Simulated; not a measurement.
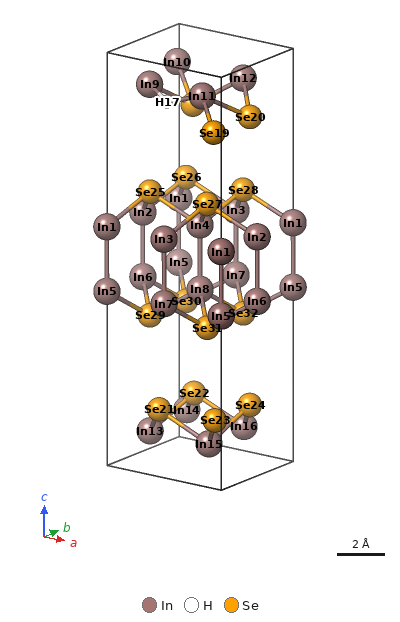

**Figure 1.** The input geometry (ball-and-stick view of the cell of the calculation, seen slightly off an axis; atoms are numbered from 1 in the order of the input). An atom can appear more than once, as a periodic image. Near neighbours in the periodic cell (some may lie outside the picture): In has 1 In at 2.82 to 2.87 Å and 3 Se at 2.61 to 2.72 Å; In has 1 H at 1.99 to 2.00 Å, 1 In at 2.87 Å and 2 Se at 2.69 to 2.73 Å; In has 1 In at 2.83 Å and 2 Se at 2.63 Å; H has 2 In at 1.99 to 2.00 Å; Se has 3 In at 2.61 to 2.73 Å.

# In₁₆HSe₁₅: single-point calculation (part 1 of 2)

System: In₁₆HSe₁₅ (defect cell, 32 atoms in the cell).
Method: DFT PBE, scalar-relativistic, plane waves, PAW, spin-polarised.

The structure derives from a Materials Project entry. Figures and captions count atoms from 1; the log counts them from 0 in places.

The input
```yaml
crystal:
  lattice:
    - [8.094659, 0.0, 0.0]
    - [-4.047329, 7.01018, 0.0]
    - [0.0, 0.0, 18.052065]
  atoms:
    - { symbol: In, position: [-0.0011088903, -0.0019992632, 0.5780392715] }
    - { symbol: In, position: [-0.0009192246, 0.498345064, 0.5788627491] }
    - { symbol: In, position: [0.4991378287, -0.0018973351, 0.5780342011] }
    - { symbol: In, position: [0.4990905912, 0.4982077768, 0.5776704587] }
    - { symbol: In, position: [-0.0009833351, -0.0011359008, 0.4218452806] }
    - { symbol: In, position: [-0.000837771, 0.4985663594, 0.4223913062] }
    - { symbol: In, position: [0.4993686893, -0.0011771302, 0.4218839519] }
    - { symbol: In, position: [0.4992402274, 0.4988838854, 0.4215558005] }
    - { symbol: In, position: [0.1735656691, 0.3145619225, 0.9116050213], spin: 0.5 }
    - { symbol: In, position: [0.1320898058, 0.7645412006, 0.932708905], spin: 0.5 }
    - { symbol: In, position: [0.6368077548, 0.3106901529, 0.9111761233], spin: 0.5 }
    - { symbol: In, position: [0.6663665344, 0.8326866075, 0.9198477085] }
    - { symbol: In, position: [0.161268146, 0.3416341511, 0.0696822895] }
    - { symbol: In, position: [0.1681355328, 0.8395851048, 0.0867128985] }
    - { symbol: In, position: [0.6767231454, 0.3409746743, 0.0693001818] }
    - { symbol: In, position: [0.6698990688, 0.839537369, 0.0761312895] }
    - { symbol: H, position: [0.3704328536, 0.2455774513, 0.8862548923], spin: 0.5 }
    - { symbol: Se, position: [0.3315023858, 0.6653057381, 0.8472516306] }
    - { symbol: Se, position: [0.8304464446, 0.1599709845, 0.8447910345] }
    - { symbol: Se, position: [0.8327064619, 0.663220584, 0.8477550359] }
    - { symbol: Se, position: [0.3393540497, 0.1824354469, 0.1433173762] }
    - { symbol: Se, position: [0.3381767358, 0.6688436285, 0.1490493753] }
    - { symbol: Se, position: [0.8341685299, 0.1714756823, 0.1470098008] }
    - { symbol: Se, position: [0.8283629445, 0.6672379025, 0.1494787547] }
    - { symbol: Se, position: [0.1663696362, 0.3311748819, 0.6499189548] }
    - { symbol: Se, position: [0.1662979381, 0.8325396821, 0.6500616274] }
    - { symbol: Se, position: [0.6646958168, 0.3311580628, 0.6499884173] }
    - { symbol: Se, position: [0.6654354679, 0.8309971928, 0.6496498276] }
    - { symbol: Se, position: [0.1655304161, 0.3321862899, 0.3503036846] }
    - { symbol: Se, position: [0.1656686552, 0.8317511541, 0.3505720467] }
    - { symbol: Se, position: [0.6663017193, 0.3321570485, 0.3503860012] }
    - { symbol: Se, position: [0.6659425725, 0.8324041453, 0.3501226568] }
magnetization:
  spin_polarized: true
basis:
  ecutwfc: 420
  fft_grid_basis: typed
kpoints:
  mp_grid: { grid: [3, 3, 1] }
hamiltonian:
  xc: pbe
  pseudopotentials: { kind: paw }
scf:
  occupations: { method: gaussian, width: 0.05 }
output:
  forces: true
  stress: false
  eigenvalues: true
  bader: true
  write_density: true
  volumetric_format: npy
  populations: true
```

Run on 4 threads of Arm Neoverse V2, 24 GiB of memory available, shared host.

Launched with:
```bash
dft run input.yaml --threads 4 --pin off --max-ram 10240MiB --backend cpu --events-out ev --progress --plain --runs-dir out
```

Log
```
Engine: dft, aarch64-unknown-linux-gnu
Pseudopotentials: kind: paw
Pseudopotential: In, paw, valence charge 13, recommended cutoff 420 eV (normal), In.paw
Pseudopotential: H, paw, valence charge 1, recommended cutoff 420 eV (normal), H.paw
Pseudopotential: Se, paw, valence charge 16, recommended cutoff 420 eV (normal), Se.paw
Functional definition: PBE
  parameter kappa = 0.804
  parameter beta = 0.06672455060314922
  exchange = pbe_x(kappa = kappa, mu = beta*pi^2/3)
  correlation = pbe_c(beta = beta)
Crystal: 32 atoms, lattice volume = 1024.365 Å³
Basis set: ecut = 420 eV, 20083 PW (Γ), exchange–correlation on 120×120×250 points (8 copies of the dense FFT grid, shifted against one another)
Bands: 271, of which v1, the nominal top of the filled ones, is band 225 counted from 1 (224 counted from 0)
Symmetry: 1 space group operations
Space group: P1 (ITA 1), of the structure as read, at distance tolerance 1.0e-4 Å
Magnetic group: BNS 1.1 (UNI 1), of the structure as read, at distance tolerance 1.0e-4 Å
k-points: 5 of 9 (time reversal used)
Non-local potential: In, projectors of the file, l = 0: 2, l = 1: 2, l = 2: 2, l = 3: 2
Non-local potential: H, projectors of the file, l = 0: 2, l = 1: 1
Non-local potential: Se, projectors of the file, l = 0: 2, l = 1: 2, l = 2: 3, l = 3: 1
PAW form: soft (Blöchl's): semilocal exchange-correlation on the pseudo side does not see the compensation charge
PAW one-centre angular grid: In, 590 points (default); XC on 64 Gauss nodes
PAW one-centre angular grid: H, 110 points (default); XC on 64 Gauss nodes
PAW one-centre angular grid: Se, 590 points (default); XC on 64 Gauss nodes
Starting moments: Σ|m| = 2 μB on 4 of 32 sites
Initial wavefunctions: pseudopotential atomic-orbital guess
Functional: x = pbe(κ = 0.804, μ = 0.2195149727645171), c = pbe(β = 0.06672455060314922)
SCF iter   1: F=—  HF=-171635.700080 eV  |F-HF|=—  |Δ(HF+E_count)|=         —  Δρ=1.88e-2 (↑1.49e-2 ↓1.88e-2)  dr2=2.16e1  dr2_m=4.90e-1  M=0.332 μB ∫|m|=0.405 μB  β_m=0.30  ethr=3.10e-3  ⟨swp⟩=6.0  Hψ=10404  notcnv=0
preconditioner: auto → Kerker (q_TF=auto, 2.378 Å⁻¹)  [metal: Δε(μ)=0.037 eV  Ē_g=14.078 eV  σ=0.050 eV  W_gap=0.39  n_scr=222 (ndim 8)  ℏωp=20.1 eV  f_vac=0.107  D(μ)=6.43/eV (n_scr^D=24)]
spin=Collinear: Kerker preconditioning applied to the charge; magnetization (m = ρ↑ − ρ↓) channel mixes plain (no charge-response kernel on spin).
SCF iter   2: F=—  HF=-171634.492653 eV  |F-HF|=—  |Δ(HF+E_count)|=    1.21e0  Δρ=1.38e-2 (↑1.10e-2 ↓1.38e-2)  dr2=1.46e1  dr2_m=2.50e-1  M=0.328 μB ∫|m|=0.378 μB  β_m=0.30  ethr=3.10e-3  ⟨swp⟩=1.3  Hψ=3125  notcnv=0  defer=18
SCF iter   3: F=—  HF=-171632.000573 eV  |F-HF|=—  |Δ(HF+E_count)|=    2.49e0  Δρ=6.54e-3 (↑6.54e-3 ↓5.07e-3)  dr2=2.08e0  dr2_m=1.30e-1  M=0.328 μB ∫|m|=0.367 μB  β_m=0.30  ethr=3.10e-3  ⟨swp⟩=3.1  Hψ=3703  notcnv=0  defer=18
SCF iter   4: F=—  HF=-171631.857410 eV  |F-HF|=—  |Δ(HF+E_count)|=   1.43e-1  Δρ=4.40e-3 (↑4.40e-3 ↓3.46e-3)  dr2=1.29e0  dr2_m=6.80e-2  M=0.322 μB ∫|m|=0.350 μB  β_m=0.30  ethr=4.63e-4  ⟨swp⟩=2.0  Hψ=3166  notcnv=0  defer=415
SCF iter   5: F=—  HF=-171631.706237 eV  |F-HF|=—  |Δ(HF+E_count)|=   1.51e-1  Δρ=2.71e-3 (↑2.50e-3 ↓2.71e-3)  dr2=4.22e-1  dr2_m=3.45e-2  M=0.315 μB ∫|m|=0.340 μB  β_m=0.30  ethr=2.86e-4  ⟨swp⟩=3.5  Hψ=2908  notcnv=0  defer=415
SCF iter   6: F=—  HF=-171631.732625 eV  |F-HF|=—  |Δ(HF+E_count)|=   2.64e-2  Δρ=1.69e-3 (↑1.49e-3 ↓1.69e-3)  dr2=1.28e-1  dr2_m=1.79e-2  M=0.309 μB ∫|m|=0.332 μB  β_m=0.30  ethr=9.40e-5  ⟨swp⟩=2.2  Hψ=4542  notcnv=0  defer=415
SCF iter   7: F=—  HF=-171631.754038 eV  |F-HF|=—  |Δ(HF+E_count)|=   2.14e-2  Δρ=1.27e-3 (↑1.16e-3 ↓1.27e-3)  dr2=8.72e-2  dr2_m=9.45e-3  M=0.306 μB ∫|m|=0.330 μB  β_m=0.30  ethr=2.85e-5  ⟨swp⟩=1.9  Hψ=2970  notcnv=0  defer=414
Mixer restart at iter 7: flushing history
spin-set hold released at iteration 7 (site moments contracting): the magnetisation degrees of freedom join the quasi-Newton model from the next iteration; the mixer history was flushed
SCF iter   8: F=—  HF=-171631.752894 eV  |F-HF|=—  |Δ(HF+E_count)|=   1.14e-3  Δρ=9.83e-4 (↑8.48e-4 ↓9.83e-4)  dr2=8.06e-2  dr2_m=5.05e-3  M=0.306 μB ∫|m|=0.330 μB  β_m=0.60  ethr=1.94e-5  ⟨swp⟩=1.5  Hψ=2299  notcnv=0  defer=414
SCF iter   9: F=—  HF=-171631.761700 eV  |F-HF|=—  |Δ(HF+E_count)|=   8.81e-3  Δρ=3.04e-4 (↑2.78e-4 ↓3.04e-4)  dr2=5.74e-2  dr2_m=1.95e-4  M=0.309 μB ∫|m|=0.335 μB  β_m=0.79  ethr=1.79e-5  ⟨swp⟩=2.0  Hψ=2835  notcnv=0  defer=414
SCF iter  10: F=—  HF=-171631.764654 eV  |F-HF|=—  |Δ(HF+E_count)|=   2.95e-3  Δρ=1.62e-4 (↑1.62e-4 ↓1.61e-4)  dr2=3.96e-2  dr2_m=3.89e-5  M=0.316 μB ∫|m|=0.348 μB  β_m=0.83  ethr=1.28e-5  ⟨swp⟩=2.1  Hψ=2928  notcnv=0  defer=412
SCF iter  11: F=—  HF=-171631.759944 eV  |F-HF|=—  |Δ(HF+E_count)|=   4.71e-3  Δρ=1.53e-4 (↑1.53e-4 ↓1.53e-4)  dr2=1.86e-2  dr2_m=6.75e-5  M=0.322 μB ∫|m|=0.360 μB  β_m=0.90  ethr=8.82e-6  ⟨swp⟩=2.1  Hψ=2916  notcnv=0  defer=412
SCF iter  12: F=—  HF=-171631.757242 eV  |F-HF|=—  |Δ(HF+E_count)|=   2.70e-3  Δρ=1.14e-4 (↑1.10e-4 ↓1.14e-4)  dr2=1.10e-2  dr2_m=1.17e-5  M=0.321 μB ∫|m|=0.356 μB  β_m=0.95  ethr=4.15e-6  ⟨swp⟩=2.2  Hψ=2829  notcnv=0  defer=414
SCF iter  13: F=—  HF=-171631.756386 eV  |F-HF|=—  |Δ(HF+E_count)|=   8.56e-4  Δρ=7.67e-5 (↑7.67e-5 ↓7.31e-5)  dr2=6.03e-3  dr2_m=1.31e-5  M=0.313 μB ∫|m|=0.343 μB  β_m=0.97  ethr=2.45e-6  ⟨swp⟩=2.7  Hψ=3276  notcnv=0  defer=410
SCF iter  14: F=—  HF=-171631.755818 eV  |F-HF|=—  |Δ(HF+E_count)|=   5.68e-4  Δρ=5.42e-5 (↑5.38e-5 ↓5.42e-5)  dr2=3.38e-3  dr2_m=1.26e-6  M=0.312 μB ∫|m|=0.342 μB  β_m=0.92  ethr=1.34e-6  ⟨swp⟩=2.1  Hψ=4400  notcnv=0  defer=410
SCF iter  15: F=—  HF=-171631.755184 eV  |F-HF|=—  |Δ(HF+E_count)|=   6.34e-4  Δρ=4.87e-5 (↑4.87e-5 ↓4.60e-5)  dr2=1.82e-3  dr2_m=2.63e-6  M=0.313 μB ∫|m|=0.344 μB  β_m=0.83  ethr=7.52e-7  ⟨swp⟩=2.2  Hψ=4816  notcnv=0  defer=406
SCF iter  16: F=—  HF=-171631.754868 eV  |F-HF|=—  |Δ(HF+E_count)|=   3.16e-4  Δρ=3.48e-5 (↑3.41e-5 ↓3.48e-5)  dr2=5.08e-4  dr2_m=4.05e-6  M=0.315 μB ∫|m|=0.348 μB  β_m=0.92  ethr=4.06e-7  ⟨swp⟩=2.0  Hψ=4636  notcnv=0  defer=408
SCF iter  17: F=—  HF=-171631.754879 eV  |F-HF|=—  |Δ(HF+E_count)|=   1.06e-5  Δρ=1.63e-5 (↑1.54e-5 ↓1.63e-5)  dr2=2.00e-4  dr2_m=1.98e-7  M=0.316 μB ∫|m|=0.348 μB  β_m=0.96  ethr=1.13e-7  ⟨swp⟩=2.0  Hψ=2850  notcnv=0  defer=408
SCF iter  18: F=—  HF=-171631.754868 eV  |F-HF|=—  |Δ(HF+E_count)|=   1.05e-5  Δρ=1.14e-5 (↑1.14e-5 ↓1.14e-5)  dr2=6.36e-5  dr2_m=1.84e-7  M=0.315 μB ∫|m|=0.346 μB  β_m=0.98  ethr=4.45e-8  ⟨swp⟩=2.0  Hψ=2850  notcnv=0  defer=408
SCF iter  19: F=—  HF=-171631.754917 eV  |F-HF|=—  |Δ(HF+E_count)|=   4.89e-5  Δρ=7.08e-6 (↑7.08e-6 ↓7.02e-6)  dr2=1.29e-5  dr2_m=9.27e-8  M=0.314 μB ∫|m|=0.345 μB  β_m=0.99  ethr=1.42e-8  ⟨swp⟩=2.0  Hψ=3223  notcnv=0  defer=408
SCF iter  20: F=—  HF=-171631.754920 eV  |F-HF|=—  |Δ(HF+E_count)|=   2.84e-6  Δρ=3.83e-6 (↑3.74e-6 ↓3.83e-6)  dr2=2.59e-6  dr2_m=1.02e-8  M=0.314 μB ∫|m|=0.345 μB  β_m=0.89  ethr=2.88e-9  ⟨swp⟩=2.0  Hψ=4550  notcnv=0  defer=408
SCF iter  21: F=—  HF=-171631.754921 eV  |F-HF|=—  |Δ(HF+E_count)|=   6.70e-7  Δρ=2.29e-6 (↑2.29e-6 ↓2.27e-6)  dr2=9.13e-7  dr2_m=8.14e-9  M=0.314 μB ∫|m|=0.346 μB  β_m=0.89  ethr=5.76e-10  ⟨swp⟩=2.0  Hψ=4592  notcnv=0  defer=408
SCF iter  22: F=—  HF=-171631.754921 eV  |F-HF|=—  |Δ(HF+E_count)|=   3.92e-7  Δρ=1.28e-6 (↑1.27e-6 ↓1.28e-6)  dr2=3.54e-7  dr2_m=2.35e-9  M=0.315 μB ∫|m|=0.346 μB  β_m=0.94  ethr=2.03e-10  ⟨swp⟩=2.0  Hψ=4546  notcnv=0  defer=408
SCF iter  23: F=—  HF=-171631.754921 eV  |F-HF|=—  |Δ(HF+E_count)|=   9.50e-8  Δρ=5.37e-7 (↑5.37e-7 ↓5.14e-7)  dr2=1.06e-7  dr2_m=1.47e-10  M=0.315 μB ∫|m|=0.346 μB  β_m=0.97  ethr=7.89e-11  ⟨swp⟩=2.0  Hψ=2850  notcnv=0  defer=408
SCF iter  24: F=-171631.754921 eV  HF=-171631.754921 eV  |F-HF|=3.71e-8  |Δ(HF+E_count)|=   1.79e-8  Δρ=3.30e-7 (↑3.30e-7 ↓3.17e-7)  dr2=5.41e-8  dr2_m=7.70e-11  M=0.315 μB ∫|m|=0.346 μB  ethr=2.23e-11  ⟨swp⟩=11.4  Hψ=13594  notcnv=0
SCF 1 converged in 24 iterations: F = -171631.754921 eV  dr2 = 5.41e-8
  greatest PAW one-centre occupation: 1.000 electrons in one spin orbital (limit 2), on the Se atom at site 22 (counted from 0), in its partial waves of l = 2
```

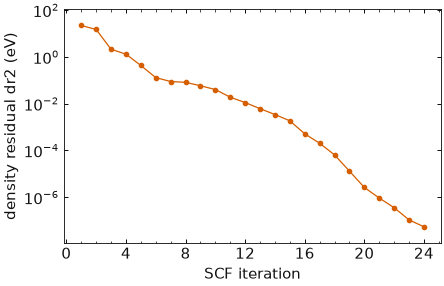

**Figure 2.** Convergence of the self-consistent field: density residual dr2 against the SCF iteration. The residual falls at every step.

```
SCF converged after 24 iterations
Magnetization: 0.3147 μB (224.6573 up, 224.3427 down)
Absolute magnetization: 0.3438 μB (∫|ρ↑−ρ↓|, with the PAW one-centre terms)
Spin contamination: 0.0005 ħ² per cell (⟨S²⟩ above its minimum at these occupations)
Per-site moments (μB) at R_I (Å): [(7.894068329953226e-6, 1.1018789912745361), (5.1093813981628974e-5, 1.1022713369206003), (1.4425565027395338e-5, 1.101764727406231), (7.707280628915438e-5, 1.1015267927465766), (3.278939162922456e-5, 1.1012924813357654), (0.00010028298920244607, 1.101800418893887), (4.191672543531544e-5, 1.1011658952682022), (5.558646014510974e-5, 1.1011372855940704), (0.00740139864991459, 0.8198865972254636), (0.010077982406784425, 1.0843250364218568), (0.008256085034657794, 0.8242760612021793), (-3.551253123013629e-5, 1.0991215240467969), (0.006493043429009816, 1.1075784189358324), (-0.00026787680004863943, 1.0773020973335221), (0.0072887691541263025, 1.1086405023963117), (-0.000196403256144555, 1.0954187655985919), (0.005588536067046646, 0.8198865972254636), (0.0004219853861724241, 1.0856914456765705), (0.00915260327174473, 1.0991215240467969), (0.0004538042271490517, 1.0843250364218568), (-0.0011499274922914594, 1.0773020973335221), (0.009899230102221225, 1.0892956743127196), (0.01384199553592155, 1.0954187655985919), (0.010091840655755292, 1.0880541049063182), (0.0001158781588706859, 1.102142174377969), (5.806688232706757e-5, 1.1018322210789), (0.00010453091920519654, 1.102112473178496), (7.854099508937404e-5, 1.1015267927465766), (8.673184151382677e-5, 1.1012335030608422), (0.00011615671765372315, 1.101423433767153), (7.18780849954545e-5, 1.1011372855940704), (0.00014718732644477286, 1.1012512860590202)]
Free energy (F): -171631.754921 eV
Harris-Foulkes:  -171631.754921 eV  (|F-HF|=3.71e-8)
Internal energy: -171631.746911 eV  (E = F + TS)
E sigma→0 (E₀):  -171631.750916 eV
Entropy (-TS):   -0.008010 eV (-0.250 meV/atom)
Fermi energy:    6.313172 eV
--- Per-component energies (eV) ---
  E_band       = -7482.551280
  E_kinetic    = 5661.019343
  E_local      = -66221.372762  (includes V_loc(G=0)·N_el)
  E_nonlocal   = -3060.203924
  E_hartree    = 30383.780591
  E_xc         = -5008.009568
  E_vxc        = -3059.988548  (∫ρ·V_xc dr)
  E_paw        = -95148.203952  (= ΣΔE_a)
  E_vpaw       = -1569.548240  (= ΣTr[D̂ρ^β])
  E_aug_tail   = -0.009710  (compensation charges beyond the density's cutoff)
  E_ewald      = -38238.746930
  E_smearing   = -0.008010  (= −TS)
  E_closure    = 0.000000  (closes the sum)
  Σ components = -171631.754921   (vs F -171631.754921, Δ=0.00e0)
--- Forces (eV/Å), atoms counted from 1 ---
  atom   1  In    -0.00189324    -0.00034120    -0.00026230
  atom   2  In     0.00097218     0.00107611    -0.00364573
  atom   3  In     0.00065021    -0.00179647     0.00163693
  atom   4  In    -0.00105789     0.00266501     0.00057398
  atom   5  In     0.00221632     0.00059388     0.00099828
  atom   6  In    -0.00068884    -0.00135157     0.00079375
  atom   7  In    -0.00159007     0.00101211    -0.00154076
  atom   8  In     0.00028150    -0.00405649     0.00092543
  atom   9  In    -0.03186010     0.02479368     0.02239482
  atom  10  In     0.00641996    -0.01680139     0.03257710
  atom  11  In     0.03652743     0.04003660     0.01931465
  atom  12  In     0.01338454    -0.00249432    -0.02972116
  atom  13  In     0.00415438    -0.00356520    -0.00696836
  atom  14  In     0.02441416     0.01620389    -0.03654354
  atom  15  In    -0.00249553    -0.02163370     0.00442705
  atom  16  In    -0.02009760     0.00091198     0.01072555
  atom  17  H      0.00062656    -0.00832167     0.01644491
  atom  18  Se     0.01340253     0.00955219    -0.00716674
  atom  19  Se    -0.00480824    -0.01100779     0.00413495
  atom  20  Se    -0.04127126     0.00440028    -0.02862352
  atom  21  Se     0.01000538     0.03275778     0.00711177
  atom  22  Se     0.00971237    -0.04253797     0.00459212
  atom  23  Se     0.00358354     0.01639257    -0.01419244
  atom  24  Se    -0.02076907    -0.03546038     0.00122157
  atom  25  Se     0.00215663    -0.00041211     0.00230185
  atom  26  Se    -0.00260857    -0.00025734    -0.00388157
  atom  27  Se    -0.00260208     0.00106472    -0.00058052
  atom  28  Se     0.00139957     0.00264065    -0.00316125
  atom  29  Se    -0.00306526    -0.00064464     0.00517330
  atom  30  Se     0.00042274    -0.00184764    -0.00105219
  atom  31  Se     0.00311632    -0.00011160     0.00115932
  atom  32  Se     0.00136170    -0.00144982     0.00086359
  max |Σ_I F_I| component: 3.09e-5 eV/Å
--- Band table (eV; the first three rows and the last of 10) ---
```
